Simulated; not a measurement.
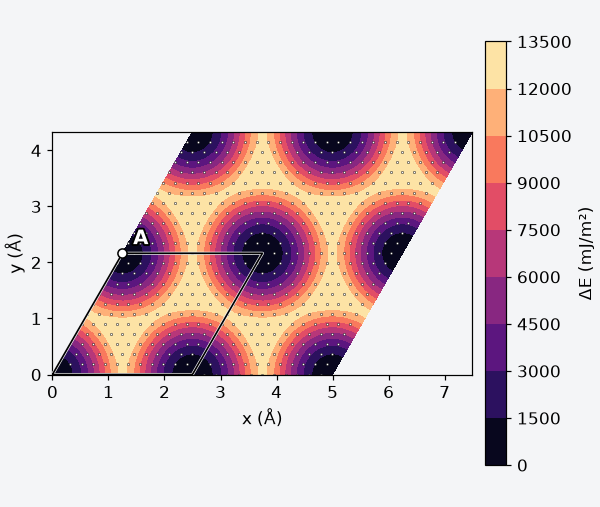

C (P6_3/mmc, No. 194; 12 atoms in the cell). Gamma surface: rigid slide across a plane, one fault a cell; the plane is (0 0 1) of the conventional cell. Places are given modulo a cell vector. The map is drawn in real space over the plane of the slide. Nothing is relaxed (rigid halves, spacing across the cut fixed). The scan uses a 12 × 12 grid; 19 points were computed and 125 follow by symmetry. Energies are in mJ/m², from the lowest grid point. The band gap closes in part of the range. Computed with DFT PBEsol, scalar-relativistic, plane waves, PAW. Settings: cutoff 520 eV, k-mesh 10×10×2 in the order of the run's cell vectors, gaussian smearing 0.05 eV, no spin polarisation.

In the figure: filled contours, dots at the grid points, the outline of one cell of the 2 × 2 shown, the point A. Between grid points the surface is interpolated.

Question: What is the easiest way out of the well at A, and how high is the barrier?

Answer: The easiest path leads from the well at (0/12, 0/12) of the cell vectors to its copy one period on. Its highest point lies about 12000 mJ/m² above the bottom of the first well on the interpolated surface, at about (0.52, 0.96) of the cell vectors. The start is the relaxed structure and all else is held, so a fully relaxed path at this level can only be lower.

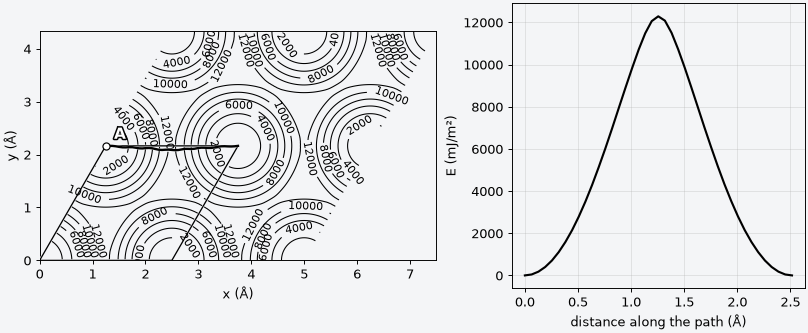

In the figure: contour lines labelled in mJ/m², a line along the lowest path, the outline of one cell of the 2 × 2 shown, the energy along the path at the right. Between grid points the surface is interpolated.

PAW datasets: the set soft_1.

Time and hardware: the run behind this (12 atoms in its input) took 7.6 min of wall time on 2 threads of Arm Neoverse N1. The command was `dft run input.yaml --threads 2 --pin off --max-ram 4096MiB --backend cpu --events-out ev --progress --plain --runs-dir out`. The host was shared, so the time is rough. The program was a development build.
